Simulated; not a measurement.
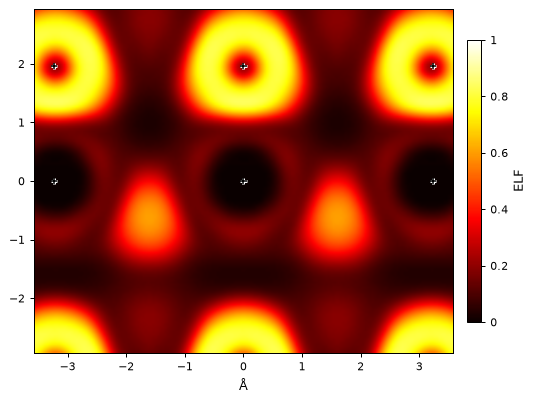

The electron localisation function on a plane through atoms (crosses mark nuclei in the plane).

Computed with Kohn-Sham DFT of a periodic cell, PBE, built-in PAW.

Candidates:
A. ZnO, a = 3.23 Å, b = 3.23 Å, c = 5.17 Å, α = 90.00°, β = 90.00°, γ = 120.00°. Space group P6₃mc; computed pressure about 8 GPa in this cell.
B. ScPt, a = 3.20 Å, b = 3.20 Å, c = 3.20 Å, α = 90.00°, β = 90.00°, γ = 90.00°. Space group Pm-3m; computed pressure about 15 GPa in this cell.
C. NaHF₂, a = 3.47 Å, b = 3.47 Å, c = 13.75 Å, α = 90.00°, β = 90.00°, γ = 120.00°. Space group R-3m; computed pressure about 2 GPa in this cell.

Which candidate gave the map?

Answer. Candidate A: ZnO on the (010) plane of the conventional cell, which holds Zn and O. Zn–O (1.96 Å): the ELF peaks at about 0.85 in the valence shell of O, 0.6 Å from its nucleus, and is about 0.25 at the midpoint; no shared electron pair shows on this line.

Timing: 3 timed runs behind this (PBE single point; inputs of 2 to 4 atoms) needed 1.1 to 8.3 s of wall time each, on 1 to 2 threads of Intel Xeon at 2.3 GHz or Intel Xeon at 2.7 GHz. The hosts were shared with other jobs. The program was a development build.
